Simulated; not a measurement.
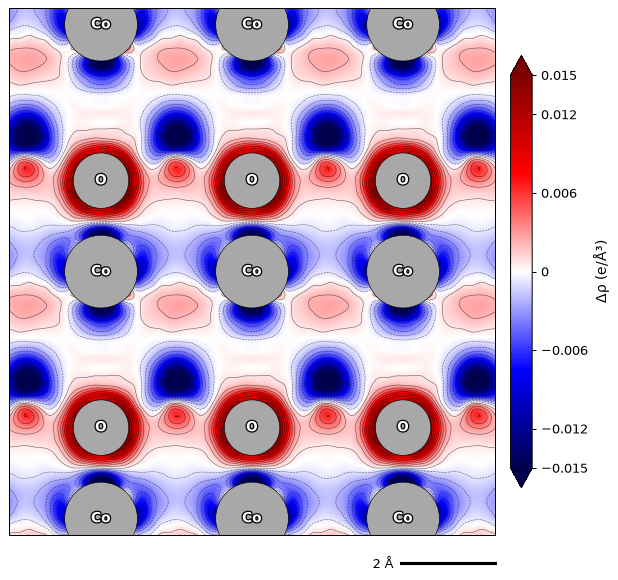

CoO. Difference of the valence pseudo-densities of two functionals at the same geometry, on the (100) plane of the calculation cell: one of LDA and PBEsol less the other.

Space group P6₃mc; a cell that goes back to a database of computed crystals (as listed there, or changed since), not necessarily the ambient phase; spin-polarised.

Both computed with an electronic-structure code (plane waves, PAW), on the same k-point mesh. Grey discs cover the atomic cores.

```
Co O
1.0
     3.19765    0.00000    0.00000
    -1.59882    2.76924    0.00000
     0.00000    0.00000    5.22871
Co O
2 2
Direct
  0.00000 0.00000 0.00347
  0.33333 0.66667 0.50336
  0.00000 0.00000 0.37161
  0.33333 0.66667 0.87156
```

Q: Which was subtracted from which, and what does the map show?

A: It is PBEsol less LDA. Against LDA, PBEsol gives more density around O (+0.009 e/Å³ on average at 0.7 Å from the nucleus) and a change of −0.006 e/Å³ at the midpoint of Co–O.

Wall times with 4 atoms in the input: PBEsol single point, 94 s; LDA single point, 97 s. They ran on one thread of Intel Xeon at 2.5 GHz (Skylake/Cascade Lake). Each time covers all that its run computed. The hosts were shared, so the times are rough. The program was a development build.
